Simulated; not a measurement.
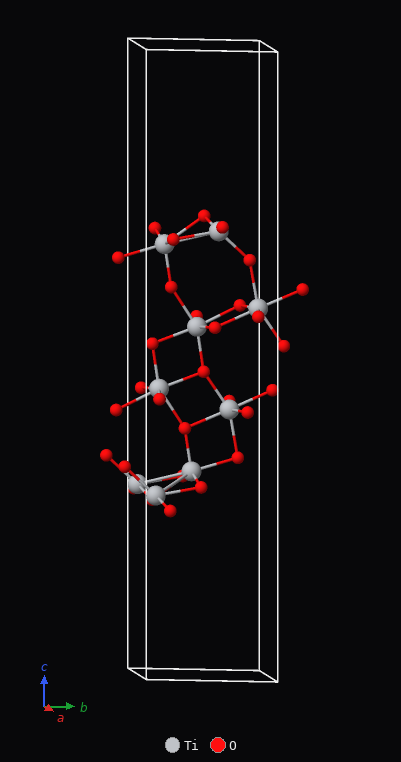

Figure: ball-and-stick view slightly off an axis. The wireframe shows the simulation cell. Some atoms of the next cells are drawn as well.

It has the composition Ti4O7. Counting shared atoms by their share gives 8 Ti, 14 O, or 22 atoms. The O atoms are each bonded to three Ti. Some metal-metal contacts may not be counted. The contacts within bonding distance build Ti4O7 layers parallel to (001).

The structure was taken from a structure based on an entry of the Materials Project, from which, or from its relaxed cell, a slab was cut. The atoms were relaxed in a fixed cell with DFT PBE, scalar-relativistic, plane waves, PAW.

Cost: the PBE relaxation behind this (22 atoms in its input) took 31 min on 2 threads of Intel Xeon at 2.5 GHz (Skylake/Cascade Lake), with a peak memory of 1.6 GiB. The host was shared, so the time is rough. The program was a development build.
